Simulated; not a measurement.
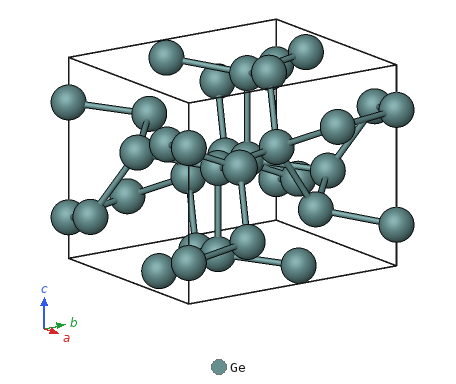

View slightly off an axis, drawn as a ball-and-stick model. Atoms at the boundary of the conventional unit cell (the box) are drawn once for each face, edge or corner they touch.

Ge, space group R3 (No. 146), a = 9.81 Å, b = 9.81 Å, c = 6.01 Å, α = 90.00°, β = 90.00°, γ = 120.00°.

Results below were computed with an electronic-structure code, DFT PBEsol, scalar-relativistic, plane waves, PAW; the settings were a 420 eV plane-wave basis, k-points about 0.16 Å⁻¹ apart, Gaussian smearing of 0.15 eV, no spin polarisation.

Question: What is the electronic character?

Answer: No gap: in this calculation bands cross the Fermi level.

Question: What is the pressure at this volume?

Answer: The computed pressure is -0.3 GPa (stretched: it would shrink).

Provenance: a structure listed in the Materials Project. The cell was then strained or its atoms displaced on purpose. The program was used for an electronic-structure calculation on it.

At this level of theory the run's own cell isn't at rest (forces up to 0.6 eV/Å), so its distances can differ from those at equilibrium, the more so the softer the solid.

A run of the PBEsol single point behind this (8 atoms in its input) took 63 s of wall time on 2 threads of Arm Neoverse V2, with a peak memory of 0.91 GiB. The command was `dft run input.yaml --threads 2 --pin off --max-ram 5120MiB --backend cpu --events-out ev --progress --plain --runs-dir out`. The host was shared, so the time is rough. The program was a development build.
